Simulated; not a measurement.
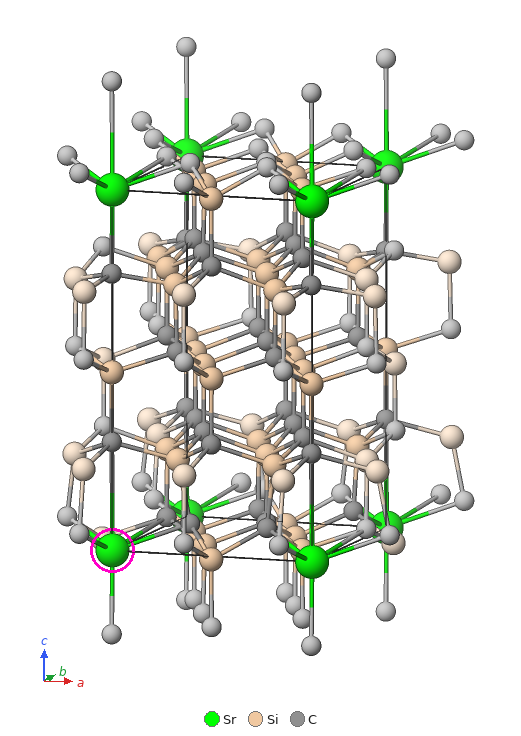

Ball-and-stick representation of a periodic structure, projected slightly off an axis. The frame is the cell (the run's own, in a reduced setting); atoms at its boundary are shown with their periodic copies. Every bond is drawn to its end, so some atoms lie outside the box, in fainter colours.

The composition is SrSi23C24.

Give the coordination environment of Si.

Answer. Each Si has four C.

What extended units do the bonds make?

Answer. The bonds build a three-dimensional framework.

The structure comes from a structure as deposited in the Crystallography Open Database, repeated into a supercell with a point defect put in. The atoms were relaxed in a fixed cell with DFT, PBE, plane-wave PAW, scalar-relativistic.

At this level of theory the cell isn't at rest (compressed, at 9 GPa), so its distances can differ from those at equilibrium, the more so the softer the solid.

A run of the calculation behind this (48 atoms in its input) needed 4.9 min on 4 threads of Intel Xeon Platinum 8259CL (Skylake/Cascade Lake), with a peak memory of 3 GiB. The host was shared, and the program was a development build.
